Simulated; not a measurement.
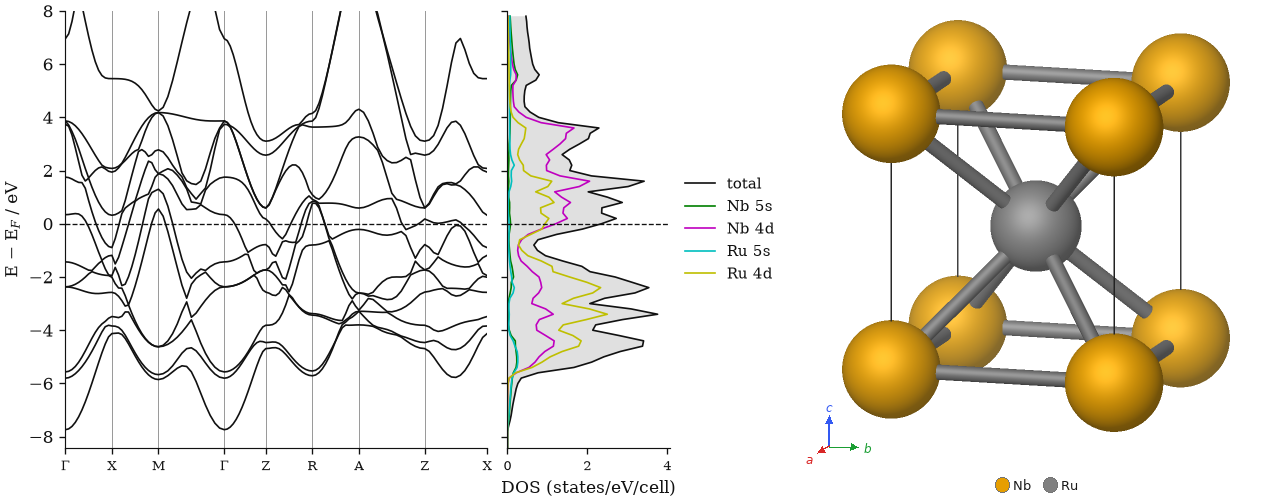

Band structure and density of states of NbRu, space group P4/mmm, 2 atoms in the cell, beside the structure. Computed with an electronic-structure code: DFT, r2SCAN, all-electron LAPW, scalar-relativistic, no spin polarisation, 13×13×12 k mesh. Energies are counted from the Fermi level. The path runs straight from each named point to the next. The partial curves are projected on atomic shells.

A metal: 4 bands cross the Fermi level along this path. Bands cross the Fermi level on every line of the path. At X the nearest levels lie 0.90 eV below and 0.32 eV above the Fermi level. The density of states at the Fermi level is about 2.3 per eV and cell (mean within 0.25 eV), or 1.2 per atom.

The run behind this (2 atoms in its input) took 2.1 min of wall time on one thread of Arm Neoverse V1, with a peak memory of 1 GiB. The host was shared, and the program was a development build.
